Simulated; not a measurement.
Run report: CoSi$_{2}$, single-point calculation

The run: single-point calculation of CoSi$_{2}$ (Fm-3m, 3 atoms in the cell). Method and program: DFT PBEsol, scalar-relativistic, plane waves, PAW, spin-polarised.

The structure derives from an entry of the Crystallography Open Database. Figures and captions count atoms from 1; the log counts them from 0 in places.

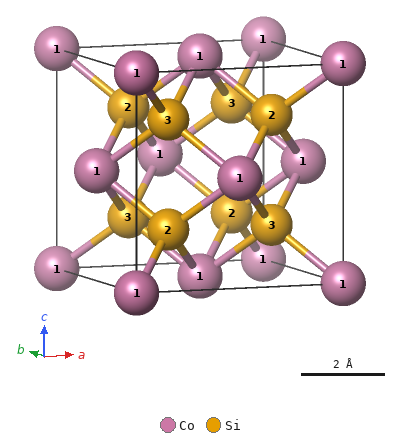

*The structure (ball-and-stick view of the cell 4 times as large as that of the calculation, set on its symmetry axes, seen slightly off an axis; atoms are numbered from 1 in the order of the input). An atom can appear more than once, as a periodic image.*

Near neighbours in the periodic cell (some may lie outside the picture): Co has 8 Si at 2.32 Å; Si has 4 Co at 2.32 Å.

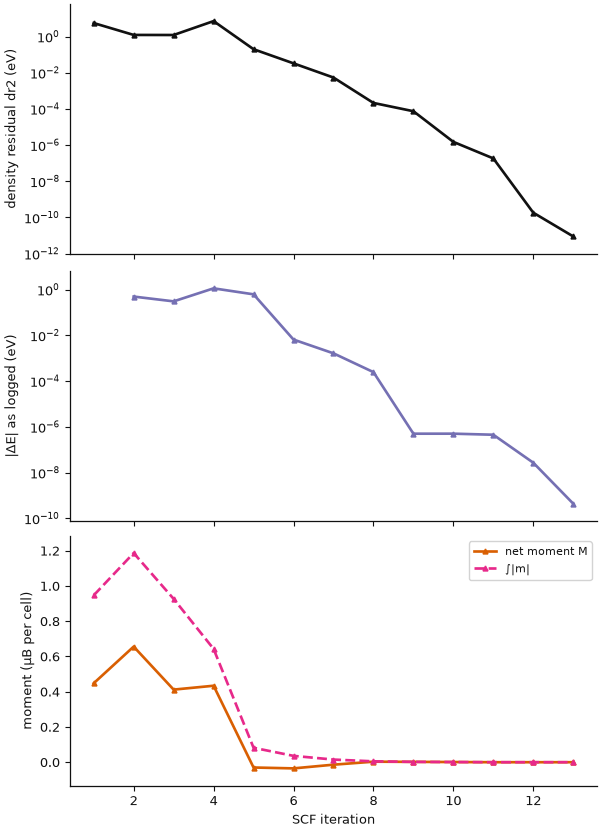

*Convergence of the self-consistent field: density residual dr2, size of the energy change and magnetic moment against the SCF iteration.*

The residual comes down, with one marked jump up, by a factor of about 6, at step 4. The net moment goes from 0.4 to 0.0 μB per cell, and ∫|m| falls to zero.

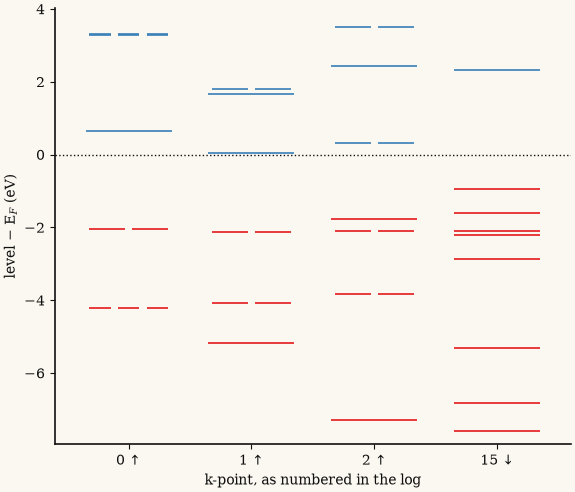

*Kohn–Sham levels near the Fermi level (dotted) at the few k-points that the log prints; levels within 0.02 eV of each other stand side by side.*

The system is metallic on the full mesh.

These pictures come from the run below.

Input file:
```yaml
crystal:
  lattice:
    - [0.0, 2.678, 2.678]
    - [2.678, 0.0, 2.678]
    - [2.678, 2.678, 0.0]
  atoms:
    - { symbol: Co, position: [0.0, 0.0, 0.0], spin: 3.0 }
    - { symbol: Si, position: [0.25, 0.25, 0.25] }
    - { symbol: Si, position: [0.75, 0.75, 0.75] }
basis:
  ecutwfc: 420
kpoints:
  mp_grid: { grid: [6, 6, 6] }
hamiltonian:
  xc: pbesol
scf:
  occupations: { method: gaussian, width: 0.1 }
  lower_state_search: "off"
output:
  forces: true
  stress: true
  eigenvalues: true
  populations: true
magnetization:
  spin_polarized: true
```

Launch command:
```bash
dft run input.yaml --threads 4 --pin off --max-ram 11264MiB --backend cpu --events-out ev --progress --plain --runs-dir out
```

Output:
```
Engine: dft, aarch64-unknown-linux-gnu
Pseudopotentials: kind: paw
Pseudopotential: Co, paw, valence charge 17, recommended cutoff 420 eV (normal), Co.paw
Pseudopotential: Si, paw, valence charge 4, recommended cutoff 420 eV (normal), Si.paw
Functional definition: PBEsol
  exchange = pbesol_x
  correlation = pbesol_c
Crystal: 3 atoms, lattice volume = 38.412 Å³
Basis set: ecut = 420 eV, 749 PW (Γ), exchange–correlation on 54×54×54 points (8 copies of the dense FFT grid, shifted against one another)
Bands: 18, of which v1, the nominal top of the filled ones, is band 13 counted from 1 (12 counted from 0)
Symmetry: 48 space group operations
Space group: Fm-3m (ITA 225), of the structure as read, at distance tolerance 3.4e-5 Å
Magnetic group: BNS 225.116 (UNI 1618), of the structure as read, at distance tolerance 3.4e-5 Å
k-points: 16 of 216
Non-local potential: Co, projectors of the file, l = 0: 3, l = 1: 2, l = 2: 3, l = 3: 1
Non-local potential: Si, projectors of the file, l = 0: 2, l = 1: 2, l = 2: 2
PAW form: soft (Blöchl's): semilocal exchange-correlation on the pseudo side does not see the compensation charge
PAW frozen core: Co, regenerated for the run's functional, and the local potential with it (the file was generated under x = pbe(κ = 0.804, μ = 0.2195149727645171), c = pbe(β = 0.06672455060314922))
PAW frozen core: Si, regenerated for the run's functional, and the local potential with it (the file was generated under x = pbe(κ = 0.804, μ = 0.2195149727645171), c = pbe(β = 0.06672455060314922))
PAW one-centre angular grid: Co, 590 points (default); XC on 64 Gauss nodes
PAW one-centre angular grid: Si, 110 points (default); XC on 64 Gauss nodes
Initial density: superposition of atomic densities (chi_scale 0.1, normalization cell)
Starting moments: Σ|m| = 3 μB on 1 of 3 sites
Initial wavefunctions: pseudopotential atomic-orbital guess
Functional: x = pbesol(κ = 0.804, μ = 0.12345679012345678), c = pbesol(β = 0.046)
SCF iter   1: F=—  HF=-6337.392661 eV  |F-HF|=—  |Δ(HF+E_count)|=         —  Δρ=2.08e-1 (↑1.17e-1 ↓2.08e-1)  dr2=5.53e0  dr2_m=9.03e0  M=0.448 μB ∫|m|=0.947 μB  β_m=0.30  ethr=3.10e-3  ⟨swp⟩=5.2  Hψ=2808  notcnv=0
preconditioner: auto → Kerker (q_TF=auto, 2.540 Å⁻¹)  [metal: Δε(μ)=0.025 eV  Ē_g=9.473 eV  σ=0.100 eV  W_gap=0.14  n_scr=14 (ndim 8)  ℏωp=24.7 eV  f_vac=0.000  D(μ)=1.86/eV (n_scr^D=14)]
spin=Collinear: Kerker preconditioning applied to the charge; magnetization (m = ρ↑ − ρ↓) channel mixes plain (no charge-response kernel on spin).
SCF iter   2: F=—  HF=-6336.898466 eV  |F-HF|=—  |Δ(HF+E_count)|=   4.94e-1  Δρ=1.75e-1 (↑1.75e-1 ↓1.20e-1)  dr2=1.22e0  dr2_m=7.41e0  M=0.656 μB ∫|m|=1.187 μB  β_m=0.30  ethr=3.10e-3  ⟨swp⟩=2.3  Hψ=1209  notcnv=0  defer=40
Mixer restart at iter 2: flushing history
spin-set hold released at iteration 2 (the charge has settled, or the pull on large starting moments outlasts its swing): the magnetisation degrees of freedom join the quasi-Newton model from the next iteration; the mixer history was flushed
SCF iter   3: F=—  HF=-6337.203252 eV  |F-HF|=—  |Δ(HF+E_count)|=   3.05e-1  Δρ=1.35e-1 (↑1.10e-1 ↓1.35e-1)  dr2=1.21e0  dr2_m=5.19e0  M=0.412 μB ∫|m|=0.927 μB  β_m=0.65  ethr=3.10e-3  ⟨swp⟩=2.3  Hψ=1065  notcnv=0  defer=40
SCF iter   4: F=—  HF=-6338.329545 eV  |F-HF|=—  |Δ(HF+E_count)|=    1.13e0  Δρ=1.33e-1 (↑1.33e-1 ↓4.57e-2)  dr2=7.09e0  dr2_m=7.04e-1  M=0.434 μB ∫|m|=0.643 μB  β_m=0.66  ethr=3.10e-3  ⟨swp⟩=3.4  Hψ=1236  notcnv=0  defer=40
SCF iter   5: F=—  HF=-6337.710415 eV  |F-HF|=—  |Δ(HF+E_count)|=   6.19e-1  Δρ=1.69e-2 (↑1.69e-2 ↓9.80e-3)  dr2=1.98e-1  dr2_m=6.46e-3  M=-0.030 μB ∫|m|=0.082 μB  β_m=0.83  ethr=3.10e-3  ⟨swp⟩=2.2  Hψ=1337  notcnv=0  defer=42
SCF iter   6: F=—  HF=-6337.703909 eV  |F-HF|=—  |Δ(HF+E_count)|=   6.51e-3  Δρ=6.51e-3 (↑4.25e-3 ↓6.51e-3)  dr2=3.28e-2  dr2_m=1.05e-3  M=-0.035 μB ∫|m|=0.036 μB  β_m=0.87  ethr=7.92e-4  ⟨swp⟩=1.8  Hψ=724  notcnv=0  defer=39
SCF iter   7: F=—  HF=-6337.702277 eV  |F-HF|=—  |Δ(HF+E_count)|=   1.63e-3  Δρ=3.05e-3 (↑3.05e-3 ↓1.47e-3)  dr2=5.39e-3  dr2_m=2.86e-4  M=-0.014 μB ∫|m|=0.015 μB  β_m=0.94  ethr=1.31e-4  ⟨swp⟩=2.0  Hψ=749  notcnv=0  defer=39
SCF iter   8: F=—  HF=-6337.702032 eV  |F-HF|=—  |Δ(HF+E_count)|=   2.46e-4  Δρ=7.72e-4 (↑2.10e-4 ↓7.72e-4)  dr2=2.13e-4  dr2_m=6.43e-5  M=0.003 μB ∫|m|=0.005 μB  β_m=0.89  ethr=2.16e-5  ⟨swp⟩=1.2  Hψ=569  notcnv=0  defer=39
SCF iter   9: F=—  HF=-6337.702032 eV  |F-HF|=—  |Δ(HF+E_count)|=   5.01e-7  Δρ=4.37e-4 (↑4.37e-4 ↓1.40e-4)  dr2=7.42e-5  dr2_m=1.18e-5  M=0.002 μB ∫|m|=0.002 μB  β_m=0.95  ethr=8.51e-7  ⟨swp⟩=2.2  Hψ=731  notcnv=0  defer=39
SCF iter  10: F=—  HF=-6337.702032 eV  |F-HF|=—  |Δ(HF+E_count)|=   5.02e-7  Δρ=7.36e-5 (↑7.36e-5 ↓3.59e-5)  dr2=1.50e-6  dr2_m=7.96e-7  M=0.001 μB ∫|m|=0.001 μB  β_m=0.97  ethr=2.97e-7  ⟨swp⟩=1.6  Hψ=603  notcnv=0  defer=39
SCF iter  11: F=—  HF=-6337.702032 eV  |F-HF|=—  |Δ(HF+E_count)|=   4.51e-7  Δρ=2.60e-5 (↑2.60e-5 ↓9.06e-6)  dr2=1.83e-7  dr2_m=7.70e-8  M=0.000 μB ∫|m|=0.000 μB  β_m=0.99  ethr=6.00e-9  ⟨swp⟩=2.2  Hψ=769  notcnv=0  defer=39
iter 12 did not close the SCF: its close was put off for a magnetic moment that had not settled (scf_convergence_deferred on its scf_iter line)
SCF iter  12: F=-6337.702032 eV  HF=-6337.702032 eV  |F-HF|=1.63e-10  |Δ(HF+E_count)|=   2.70e-8  Δρ=1.67e-6 (↑1.67e-6 ↓1.52e-6)  dr2=1.83e-10  dr2_m=8.45e-10  M=0.000 μB ∫|m|=0.000 μB  β_m=0.99  ethr=4.00e-10  ⟨swp⟩=9.1  Hψ=2383  notcnv=0
SCF iter  13: F=-6337.702032 eV  HF=-6337.702032 eV  |F-HF|=9.09e-12  |Δ(HF+E_count)|=  4.37e-10  Δρ=1.81e-7 (↑1.81e-7 ↓2.80e-8)  dr2=8.92e-12  dr2_m=2.79e-12  M=0.000 μB ∫|m|=0.000 μB  ethr=1.00e-12  ⟨swp⟩=1.0  Hψ=1499  notcnv=0
WARN: the starting moments were not kept: the SCF closed with an absolute magnetisation of 1.1e-6 μB, where they sum to 3 μB in size (1 site). That is at most 0.1 of that sum. Measured as dr2_m measures the in/out step, that magnetisation stands 1.9e-12 eV from none, at or under the dr2_threshold of 1.0e-7 eV: it is no larger than a step whose dr2_m would equal this threshold. The system may hold no moment; this SCF shows only that its start led to no more than that. To try another start: raise the starting moments (crystal.atoms[].spin, magnetization.per_species, magnetization.initial_magnetization, or on a non-collinear deck that types none of these the spinor_matrix: blocks that start its atoms; where the total moment is fixed, keep their sum and leave initial_magnetization as it is; typed ones take the place of any that the run laid by itself, positive ones on a crystal's lanthanoids without a Hubbard term where scf.initial_density.shell_occupations: [] is typed) or, if the notice of its spin-set hold's release reads "site moments contracting" or "site moments show no strong build", lengthen the hold (scf.mixing.spin_hold: { on: { confirm: 4 } }). Each may lead to a state that holds a moment. A second SCF, from the converged charge density, with the starting moments and any scf.initial_density.shell_occupations laid on it anew, would have followed, and was not run: the deck does not ask for one (magnetization.retry_lost_moments is false, the default). To let it run, set magnetization.retry_lost_moments: true and run the deck again, where that key's refused combinations let it; where memory then withholds it, that run's warning says so.
SCF 1 converged in 13 iterations: F = -6337.702032 eV  dr2 = 8.92e-12
  greatest PAW one-centre occupation: 1.000 electrons in one spin orbital (limit 2), on the Co atom at site 0 (counted from 0), in its partial waves of l = 1
SCF converged after 13 iterations
Magnetization: 0.0000 μB (12.5000 up, 12.5000 down)
Absolute magnetization: 0.0000 μB (∫|ρ↑−ρ↓|, with the PAW one-centre terms)
Spin contamination: 0.0000 ħ² per cell (⟨S²⟩ above its minimum at these occupations)
Per-site moments (μB) at R_I (Å): [(8.02353447635011e-7, 0.9566766129255746), (-9.397593317397589e-9, 0.9566766129255748), (-9.397593294982748e-9, 0.9566766129255746)]
Free energy (F): -6337.702032 eV
Harris-Foulkes:  -6337.702032 eV  (|F-HF|=9.09e-12)
Internal energy: -6337.693183 eV  (E = F + TS)
E sigma→0 (E₀):  -6337.697607 eV
Entropy (-TS):   -0.008849 eV (-2.950 meV/atom)
Fermi energy:    12.914789 eV
--- Per-component energies (eV) ---
  E_band       = -285.141704
  E_kinetic    = 547.607756
  E_local      = -4097.672615  (includes V_loc(G=0)·N_el)
  E_nonlocal   = 503.548269
  E_hartree    = 1780.685549
  E_xc         = -272.036805
  E_vxc        = -304.851243  (∫ρ·V_xc dr)
  E_paw        = -2481.590572  (= ΣΔE_a)
  E_vpaw       = -495.145348  (= ΣTr[D̂ρ^β])
  E_aug_tail   = 0.000131  (compensation charges beyond the density's cutoff)
  E_ewald      = -2318.486437
  E_core_change = 0.251541  (= ΣΔE_core)
  E_smearing   = -0.008849  (= −TS)
  E_closure    = -0.000000  (closes the sum)
  Σ components = -6337.702032   (vs F -6337.702032, Δ=0.00e0)
--- Forces (eV/Å), atoms counted from 1 ---
  atom   1  Co    -0.00000000     0.00000000    -0.00000000
  atom   2  Si    -0.00000000     0.00000000     0.00000000
  atom   3  Si    -0.00000000     0.00000000    -0.00000000
  max |Σ_I F_I| component: 8.33e-17 eV/Å
--- Stress (GPa, compression-positive) ---
       -4.472672      -0.000000      -0.000000
        0.000000      -4.472672      -0.000000
       -0.000000       0.000000      -4.472672
  P = ⅓ Tr σ = -4.4727 GPa (-44.727 kbar)
--- Band table (eV; the first three rows and the last of 32) ---
  k-point 0 ↑: bands = ["-81.6657", "-45.1220", "-45.1220", "-45.1220", "-0.3527", "8.6928", "8.6928", "8.6928", "10.8800", "10.8800", "13.5542", "16.1850", "16.1850", "16.1850", "16.2313", "16.2313", "16.2313", "18.4251"]
  k-point 1 ↑: bands = ["-81.6657", "-45.1226", "-45.1221", "-45.1221", "0.0681", "7.7372", "8.8339", "8.8339", "10.7764", "10.7764", "12.9485", "14.5719", "14.7254", "14.7254", "17.1261", "17.1261", "17.7811", "18.3301"]
  k-point 2 ↑: bands = ["-81.6657", "-45.1238", "-45.1223", "-45.1223", "1.2955", "5.6147", "9.0963", "9.0963", "10.8015", "10.8015", "11.1584", "13.2372", "13.2372", "15.3550", "16.4252", "16.4252", "17.1273", "20.7444"]
  k-point 15 ↓: bands = ["-81.6656", "-45.1241", "-45.1233", "-45.1229", "4.1678", "5.3334", "6.0897", "7.5959", "10.0388", "10.7000", "10.8171", "11.3178", "11.9563", "15.2496", "17.1358", "18.0520", "21.2055", "22.2785"]
--- Löwdin populations: 3 sites ---
  site symbol       q [e]    m [muB]
     0     Co     16.7283     0.0000
     1     Si      3.9646    -0.0000
     2     Si      3.9646    -0.0000
  spilling = 0.013697 (of n_electrons = 25.000000)
```

File populations.tsv:
```
# site	symbol	l	j	q_up	q_dn
# orbitals = lowdin
# n_electrons = 25.000000
# spilling = 0.013697
0	Co	0_3S	-	0.981244	0.981244
0	Co	0_4S	-	0.293547	0.293547
0	Co	1_3P	-	2.996291	2.996291
0	Co	2_3D	-	4.093069	4.093068
1	Si	0_3S	-	0.610484	0.610484
1	Si	1_3P	-	1.371837	1.371837
2	Si	0_3S	-	0.610484	0.610484
2	Si	1_3P	-	1.371837	1.371837
```

Summary:

```json
{"quantity": "outcome", "value": "converged"}
{"quantity": "space group (tolerance 0.01 Å)", "value": "Fm-3m (225)"}
{"quantity": "electrons treated", "value": "25"}
{"quantity": "free energy", "value": "−6337.7020 eV"}
{"quantity": "Fermi energy", "value": "12.915 eV"}
{"quantity": "gap on the k-point mesh", "value": "none (metallic)"}
{"quantity": "net moment of the cell", "value": "0.00 μB"}
{"quantity": "integrated absolute moment", "value": "0.00 μB"}
{"quantity": "pressure", "value": "−4.47 GPa"}
{"quantity": "largest force (length of the vector)", "value": "under 0.001 eV/Å"}
{"quantity": "hardware", "value": "4 threads of Arm Neoverse V2, 24 GiB of memory available, shared host"}
{"quantity": "wall time", "value": "0.76 s (CPU time 2.3 s)"}
{"quantity": "peak memory", "value": "0.3 GiB"}
```

Remarks:

Warnings of the run: starting moments were lost or changed.
